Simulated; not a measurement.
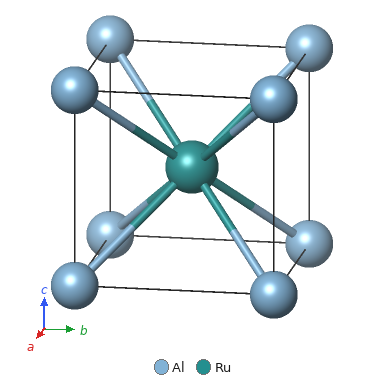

System: AlRu, space group Pm-3m (No. 221). The picture shows the cell.

Structure:
```yaml
crystal:
  lattice:
    - [2.99160, 0.00000, 0.00000]
    - [0.00000, 2.99160, 0.00000]
    - [0.00000, 0.00000, 2.99160]
  atoms:
    - { symbol: Al, position: [0.00000, 0.00000, 0.00000] }
    - { symbol: Ru, position: [0.50000, 0.50000, 0.50000] }
```

Calculation: all atoms of one element of a crystal moved along a line, all else fixed, by plane-wave density functional theory with PAW datasets, free energies less that of the undisturbed cell, pressure positive in compression; scalar-relativistic. Level: PBE, no spin polarisation.

```tsv
setting	value
wave cutoff	420 eV
k mesh	16×16×16
occupations	Gaussian
smearing width	0.15 eV
k shift	(0, 0, 0) (mesh steps)
start	as given
moved element	Al
direction	(0, 1, 0) (Cartesian unit vector)
```

The points at displacement −0.075, −0.025, 0.05 and 0.1 follow from computed ones by symmetry.

Predict the energy change, force along the direction (sum over moved atoms) and pressure against displacement. The displacement takes the values −0.1000, −0.0750, −0.0500, −0.0250, 0.0000, 0.0125, 0.0250, 0.0375, 0.0500, 0.0625, 0.0750, 0.0875, 0.1000 Å.

The energy rises on both sides of the starting structure, which is therefore the lowest of these points. The energy change is 0.0389 eV/cell at displacement −0.1000 Å and 0.0389 eV/cell at 0.1000 Å; the lowest computed point is at displacement 0.0000 Å (0.0000 eV/cell). The force along the direction (sum over moved atoms) falls from 0.78 eV/Å at displacement −0.1000 Å to −0.78 eV/Å at 0.1000 Å, and changes sign near 0.000 Å. The pressure goes from 3.392 GPa at displacement −0.1000 Å to 3.392 GPa at 0.1000 Å, not monotonically, with a low of 2.629 GPa at 0.0000 Å.

```csv
displacement (Å),energy change (eV/cell),force along the direction (sum over moved atoms) (eV/Å),pressure (GPa)
-0.1000,0.0389,0.78,3.392
-0.0750,0.0219,0.58,3.058
-0.0500,0.0097,0.39,2.820
-0.0250,0.0024,0.19,2.677
0.0000,0.0000,0.00,2.629
0.0125,0.0006,-0.10,2.641
0.0250,0.0024,-0.19,2.677
0.0375,0.0055,-0.29,2.736
0.0500,0.0097,-0.39,2.820
0.0625,0.0152,-0.49,2.927
0.0750,0.0219,-0.58,3.058
0.0875,0.0298,-0.68,3.213
0.1000,0.0389,-0.78,3.392
```

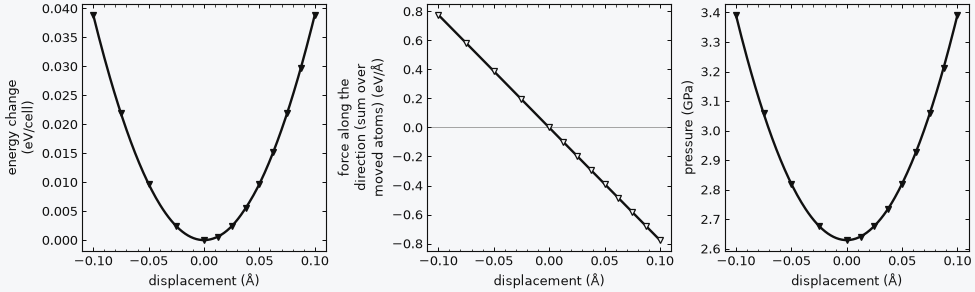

Note: reference crystal is not relaxed.

Run times: 9 of the runs behind this (PBE single point; inputs of 2 atoms) took 3.1 to 9.8 s of wall time each (median 7.1 s), on one thread of Intel Xeon Platinum 8488C (Sapphire Rapids) or Intel Xeon at 2.7 GHz. Launch command: `dft run input.yaml --threads 1 --pin off --max-ram 2560MiB --backend cpu --events-out ev --progress --plain --runs-dir out`. The hosts were shared, and the program was a development build.
